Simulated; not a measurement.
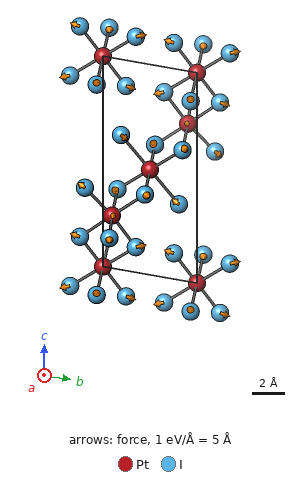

Starting geometry of crystalline PtI3 (built on the database_15 type) with the computed forces as orange arrows. A ball-and-stick model of the cell of the calculation, seen along the a axis.

Case: structure listed in a database for this formula (C2/c, No. 15).

These are results of an electronic-structure code, DFT PBE, scalar-relativistic, plane waves, PAW, not measurements. Settings: plane-wave cutoff 420 eV; k-point mesh 6 × 6 × 4; occupations gaussian; smearing width 0.02 eV; no spin polarisation; cell and atoms relaxed; force threshold 0.01 eV/Å; at most 80 steps.

What follows when this structure is relaxed?

Answer. It isn't relaxed: the largest force vector, on I atoms, is 0.15 eV/Å. Measured relative to the changing cell, the final displacements run against the starting forces (cosine between the two patterns −0.58). The largest moves relative to the cell, 0.075 Å, are those of I atoms. By element the largest moves are I 0.075 Å, Pt 0.023 Å. Cell: a = b 7.041 → 7.134 Å (+1.3 %), c 13.429 → 13.569 Å (+1.0 %), α 95.7° → 95.8°, β 95.7° → 95.8°, γ 120.6° → 119.4°. Volume +5.0 %. Near-neighbour distances that change, for instance: I–Pt 3.187 → 3.253 Å, I–Pt 2.689 → 2.708 Å, I–Pt 2.631 → 2.646 Å, I–Pt 2.768 → 2.783 Å. The space group stays C2/c (No. 15). After 4 accepted moves (5 points after the start) the energy has fallen by 3.5 meV per atom. Largest force component: 0.11 eV/Å at the start, 0.0093 eV/Å at the end. Pressure: 1.04 GPa at the start and 0.00 GPa at the end. The SCF was repeated once at an unchanged geometry on a basis and grid sized afresh for the cell, which shifted the energy by 0.2 meV per atom at most. Cost: 4.6 min on 4 threads of Intel(R) Xeon(R) 6975P-C (Granite Rapids), with other jobs on the host, peak memory 4.1 GiB.
